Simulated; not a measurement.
System: TiAl₃, space group Pm-3m (No. 221).

Starting cell:
```
CELL_PARAMETERS angstrom
3.94834 0.00000 0.00000
0.00000 3.94834 0.00000
0.00000 0.00000 3.94834
ATOMIC_POSITIONS crystal
Ti 0.00000 0.00000 0.00000
Al 0.50000 0.50000 0.00000
Al 0.50000 0.00000 0.50000
Al 0.00000 0.50000 0.50000
```

Computed with an electronic-structure code: homogeneous strain of a crystal along one Voigt pattern with engineering shear, fractional coordinates fixed, by plane-wave density functional theory with PAW datasets, free energies less that of the undisturbed cell; scalar-relativistic. Level: PBEsol, no spin polarisation.

- wave cutoff: 420 eV
- k mesh: 12×12×12
- occupations: Gaussian
- smearing width: 0.15 eV
- k shift: (0, 0, 0) (mesh steps)
- start: relaxed
- strain pattern: (0, 0, 0, 0, 1, 0) (xx yy zz yz xz xy with engineering shear)

The points at strain −0.1125, −0.0375, 0.075 and 0.15 follow from computed ones by symmetry.

What does the calculation give for the energy change and tensile stress summed over the strain pattern against strain? The strain takes the values −0.1500, −0.1125, −0.0750, −0.0375, 0.0000, 0.0187, 0.0375, 0.0562, 0.0750, 0.0937, 0.1125, 0.1312, 0.1500.

The energy rises on both sides of the starting structure, which is therefore the lowest of these points. The energy change is 92.51 meV/atom at strain −0.1500 and 92.51 meV/atom at 0.1500; the lowest computed point is at strain 0.0000 (0.00 meV/atom), and no other minimum shows. The tensile stress summed over the strain pattern rises from −13.0 GPa at strain −0.1500 to 13.0 GPa at 0.1500, and changes sign near 0.000. The slope of stress against strain at the start, which at zero pressure is the clamped-ion constant C55, is 82.1 GPa.

| strain | energy change (meV/atom) | tensile stress summed over the strain pattern (GPa) |
| --- | --- | --- |
| −0.1500 | 92.51 | −13.0 |
| −0.1125 | 51.09 | −9.5 |
| −0.0750 | 22.40 | −6.2 |
| −0.0375 | 5.53 | −3.1 |
| 0.0000 | 0.00 | 0.0 |
| 0.0187 | 1.37 | 1.5 |
| 0.0375 | 5.53 | 3.1 |
| 0.0562 | 12.50 | 4.7 |
| 0.0750 | 22.40 | 6.2 |
| 0.0937 | 35.19 | 7.8 |
| 0.1125 | 51.09 | 9.5 |
| 0.1312 | 70.06 | 11.2 |
| 0.1500 | 92.51 | 13.0 |

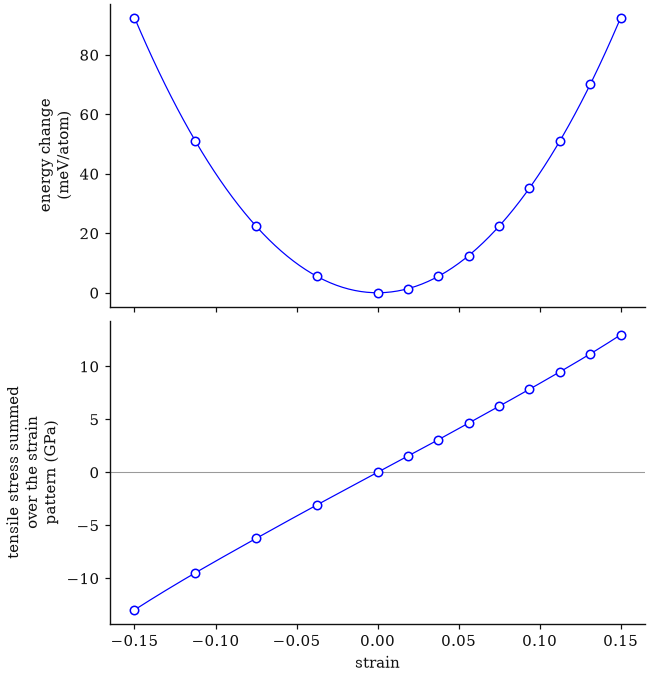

Time and hardware: 9 of the runs behind this (PBEsol single point; inputs of 4 atoms) needed 2.2 to 7.3 s of wall time each (median 7.1 s), on one thread of Intel Xeon 6975P-C (Granite Rapids). Launch command: `dft run input.yaml --threads 1 --pin off --max-ram 2560MiB --backend cpu --events-out ev --progress --plain --runs-dir out`. The hosts were shared, and the program was a development build.
